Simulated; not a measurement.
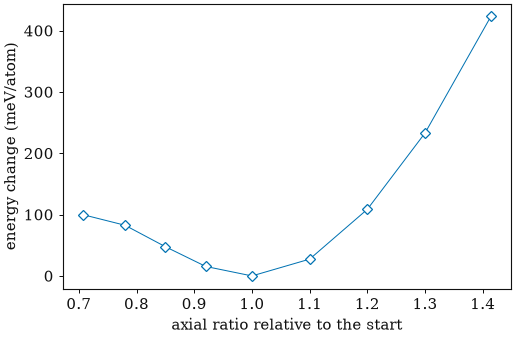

The plot gives the computed energy change against relative axial ratio for Ni, space group Fm-3m (No. 225).

Starting cell:
```
CELL_PARAMETERS angstrom
0.00000 1.76795 1.76795
1.76795 0.00000 1.76795
1.76795 1.76795 0.00000
ATOMIC_POSITIONS crystal
Ni 0.00000 0.00000 0.00000
```

Method: deformation of a crystal at fixed volume, lengths along the axis scaled against those across it, fractional coordinates fixed, by plane-wave density functional theory with PAW datasets, free energies less that of the undisturbed cell, pressure positive in compression; scalar-relativistic. Level: PBEsol, collinear spin.

- wave cutoff: 420 eV
- k mesh: 26×26×26
- occupations: Gaussian
- smearing width: 0.15 eV
- k shift: (0, 0, 0) (mesh steps)
- start: as given
- path: tetragonal
- axis direction: (0, 0, 1) (Cartesian unit vector)

From this curve and the settings, what does the calculation give for the pressure and total moment at the same points?

The pressure goes from −10.6 GPa at relative axial ratio 0.707 to 1.1 GPa at 1.414, not monotonically, with a low of −12.3 GPa at 1.000, and changes sign near 1.39. The total moment goes from 0.564 μB/cell at relative axial ratio 0.707 to 0.512 μB/cell at 1.414, not monotonically, with a high of 0.643 μB/cell at 1.000.

| axial ratio relative to the start | pressure (GPa) | total moment (μB/cell) |
| --- | --- | --- |
| 0.707 | −10.6 | 0.564 |
| 0.780 | −10.7 | 0.586 |
| 0.850 | −11.3 | 0.612 |
| 0.920 | −11.9 | 0.634 |
| 1.000 | −12.3 | 0.643 |
| 1.100 | −11.5 | 0.638 |
| 1.200 | −9.2 | 0.610 |
| 1.300 | −5.5 | 0.547 |
| 1.414 | 1.1 | 0.512 |

Caveats: reference crystal is not relaxed; state may not be the lowest.

Run times: 9 of the runs behind this (PBEsol single point) took 16 to 46 s of wall time each (median 43 s), on one thread of Arm Neoverse V2. Launch command: `dft run input.yaml --threads 1 --pin off --max-ram 2560MiB --backend cpu --events-out ev --progress --plain --runs-dir out`. The hosts were shared, and the program was a development build.
